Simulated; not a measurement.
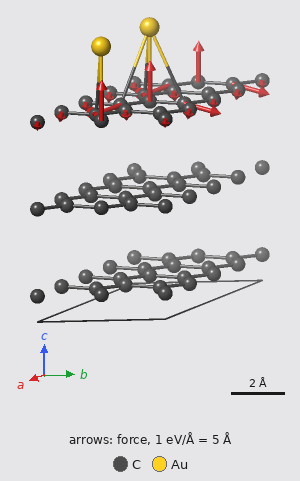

Starting geometry of a slab of composition AuC24 (cut from the P6_3/mmc phase) with the computed forces as red arrows. Style: ball-and-stick. Shown: the 2 × 1 repeat of the cell, outlined in the plane, without the vacuum, slightly off an axis.

Case: Au at the far end of a hop. The slab is the (0 0 1) face of C with Au on it. 8 atoms are held fixed.

These are results of DFT PBE+D3(BJ), scalar-relativistic, plane waves, PAW, not measurements. (plane-wave cutoff 420 eV; k-point mesh 6 × 6 × 1; occupations gaussian; smearing width 0.1 eV; no spin polarisation; dipole correction; atoms relaxed in a fixed cell; force threshold 0.02 eV/Å; at most 70 steps)

Is this structure relaxed? If not, where do the atoms go?

Answer. It isn't relaxed: the largest force vector, on a C atom, is 0.32 eV/Å. The final displacements follow the starting forces only in part (cosine between the two patterns 0.33). The atom that moves furthest is a C atom (0.049 Å along the normal (+c)). Largest moves by element: C 0.049 Å, Au 0.026 Å. The cell doesn't change. Near-neighbour distances that change, for instance: Au–C 2.861 → 2.834 Å, Au–C 3.158 → 3.169 Å, C–C 1.423 → 1.428 Å. Over 3 geometry steps the energy falls by 8.1 meV per cell of the calculation. Largest force component: 0.32 eV/Å at the start, 0.018 eV/Å at the end.

Limits of the set-up: the periodic images lie only 4.9 Å apart, so the values are limited by the cell's size.

Time and hardware: the PBE+D3(BJ) relaxation behind this (25 atoms in its input) needed 85 s on 4 threads of Arm Neoverse V2, with a peak memory of 1.4 GiB. Command: `dft run input.yaml --threads 4 --pin off --max-ram 10240MiB --backend cpu --events-out ev --progress --plain --runs-dir out`. The host was shared, so the time is rough. The program was a development build.
